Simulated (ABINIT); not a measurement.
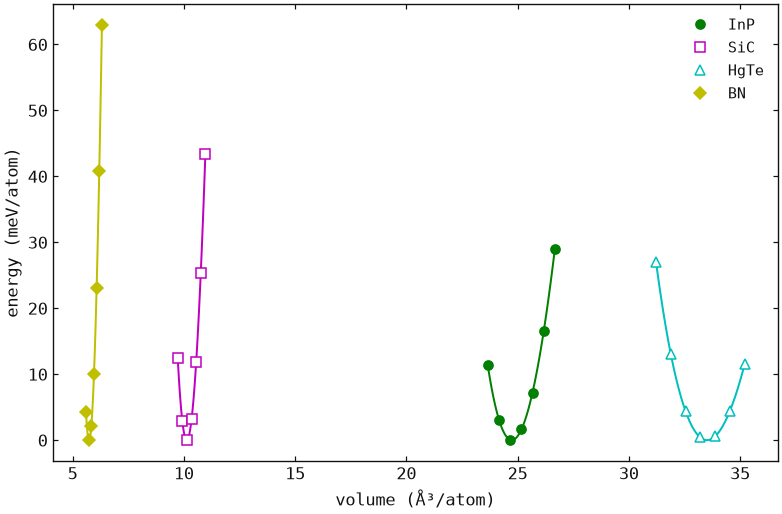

The picture above shows the energy against volume, with one curve for each compound, for BN, HgTe, InP and SiC (all in space group F-43m (No. 216)).

Calculation (ABINIT 10.8.3): plane-wave DFT, no spin polarisation; energies at scaled volumes of the given cell, shape and fractions fixed, counted from the fit's minimum, third-order Birch-Murnaghan fit. Level: LDA.

occupations Fermi–Dirac; smearing width 0.05 eV; potentials JTH PAW LDA v2.0.

Settings that differ: InP: wave cutoff 544 eV, k mesh 8×8×8; SiC: wave cutoff 544 eV, k mesh 10×10×10; HgTe: wave cutoff 544 eV, k mesh 7×7×7; BN: wave cutoff 680 eV, k mesh 13×13×13.

### Order the curves by fitted equilibrium volume, smallest first.

BN 5.739, SiC 10.130, InP 24.739, HgTe 33.513 Å³/atom.

### Order the curves by fitted bulk modulus, smallest first.

HgTe 47.8, InP 70.8, SiC 229.5, BN 403.7 GPa.

Caveats: pressures at fixed basis lie under the slope of the energies; spin-orbit coupling left out, heavy elements (HgTe); the cutoff is too low for a sound stress, which is left out (InP, BN).

Cost: 4 timed runs behind this (LDA equation of state; inputs of 2 atoms) needed 30 s to 2.8 min of wall time each, on one thread of AMD EPYC 9R45 (Zen 5) or Arm Neoverse V1. Launch command: `abinit run.abi > log 2>&1`. The hosts were shared with other jobs, which can slow a run.
